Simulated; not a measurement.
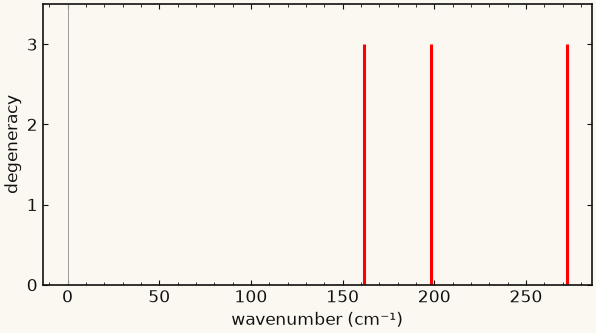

The plot gives the computed zone-centre optical phonon frequencies (the three acoustic modes are left out).

Method: harmonic phonon frequencies at the zone centre with atoms at rest in the given cell, without the long-range term of polar modes, the three translations left out, imaginary frequencies are negative; plane waves with PAW datasets, Γ-centred k mesh. Level: LDA, no spin polarisation.

Question: For which of these solids was it computed?
A. Cu₃Pd, Pm-3m (No. 221), 11.6 Å³/atom
B. Sn₂Pt, Fm-3m (No. 225), 22.4 Å³/atom
C. B₂W, P6/mmm (No. 191), 8.5 Å³/atom

Answer: A, Cu₃Pd: modes from 161.5 to 272.4 cm⁻¹. The others give: Sn₂Pt, modes from 127.2 to 139.1 cm⁻¹; B₂W, modes from 234.3 to 874.6 cm⁻¹.

For B₂W, limits of the calculation: metal sensitive to the k mesh.

For Cu₃Pd, limits of the calculation: metal sensitive to the k mesh.

For Sn₂Pt, limits of the calculation: metal sensitive to the k mesh.

Time and hardware: 3 timed runs behind this (LDA phonon) needed 76 s to 7.5 min of wall time each, on one thread of various Arm Neoverse and Intel Xeon processors. The hosts were shared, so the times are rough. The program was a development build.
